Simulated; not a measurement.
YSi2Ru2: several calculations on one system

**1. Relaxation**

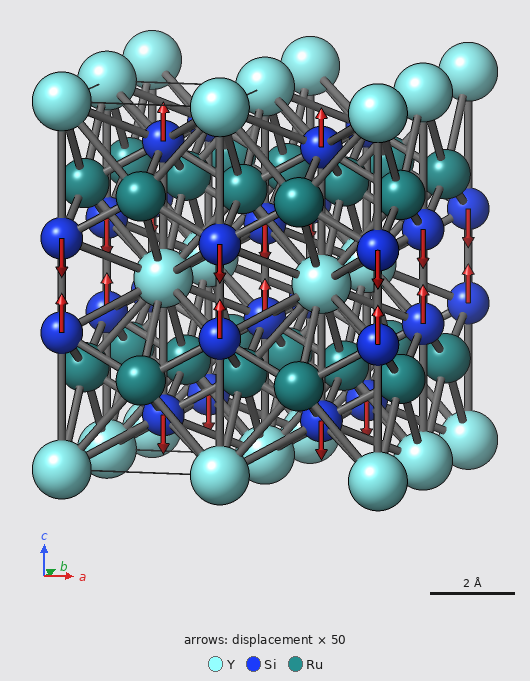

A relaxation of a crystal of YSi2Ru2 (set up in I4/mmm). The starting structure is drawn; red arrows show the displacements (the part carried along by the change of the cell is left out), magnified 50 times.

The picture is a ball-and-stick view of the conventional cell (2 times the calculation's cell), repeated 2 × 2 × 1 with one cell outlined, seen slightly off an axis. Lengths and directions refer to the drawn axes.

Case: relaxed at 50 GPa.

Method: DFT r2SCAN, scalar-relativistic, plane waves, PAW. Set-up: plane-wave cutoff 500 eV; k-point mesh 12 × 12 × 12; occupations gaussian; smearing width 0.1 eV; target pressure 50 GPa; no spin polarisation; cell and atoms relaxed; force threshold 0.008 eV/Å; at most 50 steps.

Question: Which element moves most?

Answer: Silicon: up to 0.019 Å, against 0.000 Å for ruthenium.

Question: What did the optimiser do to the structure, and how much energy did it gain?

Answer: After 4 accepted moves (5 points after the start) the energy has fallen by 3.9 meV per atom. With the target pressure of 50 GPa, the enthalpy E + pV changes by −4.1 meV per atom. Largest force component: 0.82 eV/Å at the start, 0.0012 eV/Å at the end. Pressure: 51.23 GPa at the start and 50.00 GPa at the end. The SCF was repeated once at an unchanged geometry on a basis and grid sized afresh for the cell, which shifted the energy by less than 0.05 meV per atom at most. The largest moves relative to the cell, 0.019 Å, are those of Si atoms. Ru and Y stay in place. The drawn cell changes at constant volume: a = b 3.916 → 3.926 Å (+0.2 %), c 8.847 → 8.805 Å (−0.5 %). Near-neighbour distances that change, for instance: Si–Si 2.269 → 2.219 Å, Ru–Si 2.235 → 2.246 Å, Ru–Ru 2.769 → 2.776 Å, Ru–Y 2.954 → 2.949 Å. The space group stays I4/mmm (No. 139).

**2. Relaxation**

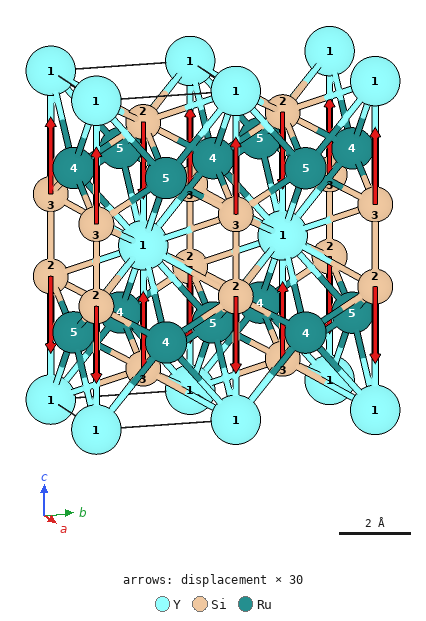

This is a relaxation of crystalline YSi₂Ru₂ (set up in I4/mmm) (coarse preliminary run). The starting structure is drawn; red arrows show the displacements, 30 times their true length.

The picture is a ball-and-stick view of the conventional cell (2 times the calculation's cell), repeated 1 × 2 × 1 with one cell outlined, seen slightly off an axis. Lengths and directions refer to the drawn axes.

All numbers below come from an electronic-structure code, DFT r2SCAN, scalar-relativistic, plane waves, PAW.

Input file:
```yaml
crystal:
  lattice:
    - [-2.07785, 2.07785, 4.76855]
    - [2.07785, -2.07785, 4.76855]
    - [2.07785, 2.07785, -4.76855]
  atoms:
    - { symbol: "Y", position: [0.0, 0.0, 0.0] }
    - { symbol: Si, position: [0.375, 0.375, 0.0] }
    - { symbol: Si, position: [0.625, 0.625, 0.0] }
    - { symbol: Ru, position: [0.75, 0.25, 0.5] }
    - { symbol: Ru, position: [0.25, 0.75, 0.5] }
basis:
  ecutwfc: 500
kpoints:
  mp_grid: { grid: [6, 6, 6] }
hamiltonian:
  xc: r2scan
scf:
  occupations: { method: gaussian, width: 0.1 }
output:
  forces: true
  stress: true
  eigenvalues: true
relax:
  adjacent_minimum: "off"
  f_tol: 0.05
  max_steps: 80
  cell: { stress_tol: 0.5 }
```

Launched with:
```bash
dft run input.yaml --threads 1 --pin off --max-ram 2560MiB --backend cpu --events-out ev --progress --plain --runs-dir out
```

Which element moves most?

Silicon: up to 0.075 Å, against 0.000 Å for ruthenium.

Describe the change and its energy.

The largest moves relative to the cell, 0.075 Å, are those of Si2 and Si3. Si3 goes along +c. Ru and Y stay in place. The drawn cell changes as follows: a = b 4.156 → 4.164 Å (+0.2 %), c 9.537 → 9.538 Å (0.0 %); the volume changes by +0.4 %. Among the contacts that change: Si2–Si3 2.384 → 2.535 Å, Y1–Si2 3.576 → 3.501 Å, Y1–Si2 (another image) 3.171 → 3.206 Å, Si2–Ru4 2.396 → 2.363 Å. The space group stays I4/mmm (No. 139). Over 3 accepted moves (4 points after the start) the energy falls by 18.7 meV per atom. Largest force component: 1.3 eV/Å at the start, 0.0054 eV/Å at the end. Pressure: −1.43 GPa at the start and −0.02 GPa at the end. At 1 point the geometry stayed and the basis and grid were re-selected for the new cell (energy shift of less than 0.05 meV per atom at most each time).

**3. A change**

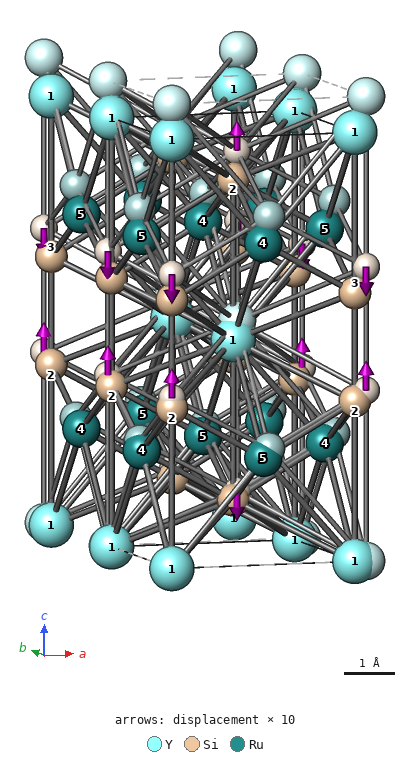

Solid YSi$_{2}$Ru$_{2}$ (set up in I4/mmm), drawn pale, and a changed version of it, drawn solid. The purple arrows show how the atoms are displaced (without the part that the change of the cell carries along), magnified 10 times. The picture is a ball-and-stick view of the conventional cell (2 times the calculation's cell), repeated 1 × 2 × 1 with one cell outlined, seen slightly off an axis. Lengths and directions refer to the drawn axes.

Method: DFT r2SCAN, scalar-relativistic, plane waves, PAW. (plane-wave cutoff 500 eV; k-point mesh 12 × 12 × 12; occupations gaussian; smearing width 0.1 eV; no spin polarisation)

### What was done to the structure, and with what result?

The crystal is put under a hydrostatic pressure of 50 GPa. Cell and atoms are relaxed at that pressure. It costs 388 meV per atom. The pressure goes from 0.0 to 50.0 GPa. The drawn cell changes as follows: a = b 4.166 → 3.926 Å (−5.8 %), c 9.536 → 8.805 Å (−7.7 %); the volume changes by −18.0 %. The largest moves relative to the cell, 0.062 Å, are those of Si2 and Si3. Si3 goes along −c. Ru and Y stay in place. Near-neighbour distances before and after: Si–Si 2.538 → 2.219 Å, Si–Y 3.207 → 2.989 Å, Ru–Y 3.166 → 2.949 Å, Si–Y 3.499 → 3.293 Å. The space group stays I4/mmm (No. 139).

Timing: 3 of the runs behind this (inputs of 5 atoms) needed 60 s to 5.1 min of wall time each, on one thread of Arm Neoverse V1. The hosts were shared, so the times are rough. The program was a development build.
